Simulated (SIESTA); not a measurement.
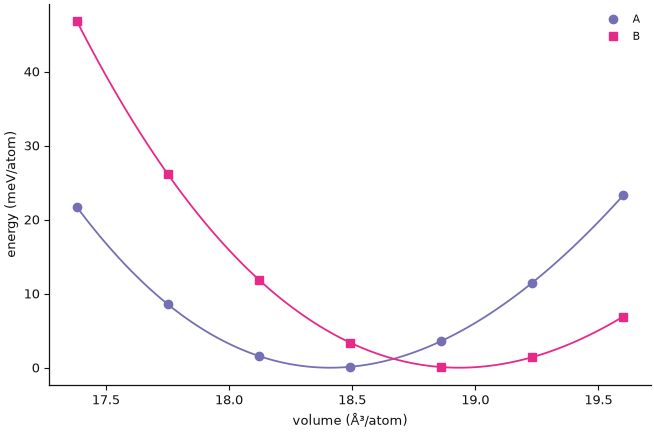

The figure compares two calculations of the energy against volume, each curve from its own zero. The first is for BiClO, space group P4/nmm (No. 129).

The cell holds 6 atoms.

Computed with SIESTA 5.4.2: DFT in numerical atomic orbitals with pseudopotentials, no spin polarisation; energies at scaled volumes of the given cell, shape and fractions fixed, counted from the fit's minimum, third-order Birch-Murnaghan fit. Level: LDA.

- k mesh: 5×5×3
- occupations: Fermi–Dirac
- smearing width: 0.05 eV
- potentials: PseudoDojo 0.4 standard, converted to PSML, two zetas on semicore shells
- program settings: basis DZP, mesh cutoff 800 Ry

In the second, the level changes from LDA to PBEsol. The second calculation uses k mesh 7×7×4.

Which of A and B is the second calculation, and what did the change do?

B. The equilibrium volume rises from 18.41 to 18.93 Å³/atom (+2.8 %) and the bulk modulus falls from 109 to 101 GPa (−7.3 %).

For both, limits of the calculation: mulliken charges of long orbitals; spin-orbit coupling left out, heavy elements; shape and atomic fractions are frozen while scaling, which makes layered, chain and framework solids too stiff.

V0 and the bulk modulus come from third-order Birch–Murnaghan fits.

Wall time of the runs with 6 atoms in the input: LDA single point (7 runs), 1.8 to 2.8 min each; PBEsol single point (7 runs), 4.9 to 5.7 min each; LDA equation of state, 14 min; PBEsol equation of state, 38 min. They ran on one thread of AMD EPYC 7R43 (Zen 3) or Intel Xeon at 2.5 GHz (Skylake/Cascade Lake). The times give a sense of scale, and aren't a controlled comparison. The hosts were shared, so the times are rough.
